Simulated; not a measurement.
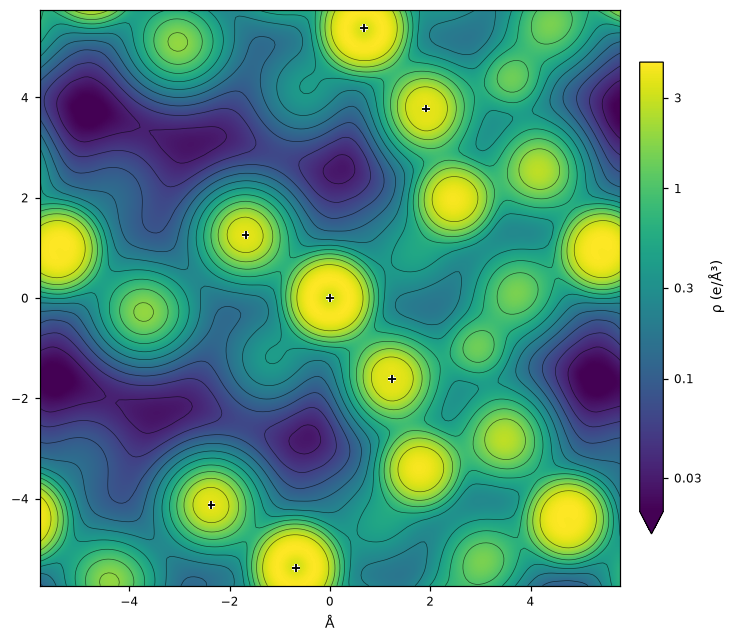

The valence electron density on a plane through atoms (crosses mark nuclei in the plane).

Method: DFT LDA, scalar-relativistic, plane waves, PAW.

Candidates:
A. Te2Mo, a = 6.29 Å, b = 3.44 Å, c = 13.37 Å, α = 90.00°, β = 93.85°, γ = 90.00°. Space group P2₁/m; computed without spin polarisation.
B. Ta3N5, a = 3.85 Å, b = 10.16 Å, c = 10.17 Å, α = 90.00°, β = 90.00°, γ = 90.00°. Space group Cmcm.

**Which candidate gave the map?**

Candidate B: Ta3N5 on the (111) plane of the conventional cell, which holds Ta and N. Ta–N (2.03 Å): the density is about 0.88 e/Å³ at the midpoint. Ta–N (2.11 Å): ρ is about 0.73 e/Å³ halfway.

Run times: of two timed runs behind this, the shorter took 3 min of wall time and the longer 6.1 min, on 4 to 8 threads of Intel Xeon at 2.5 GHz (Skylake/Cascade Lake). Shared hosts; development build.
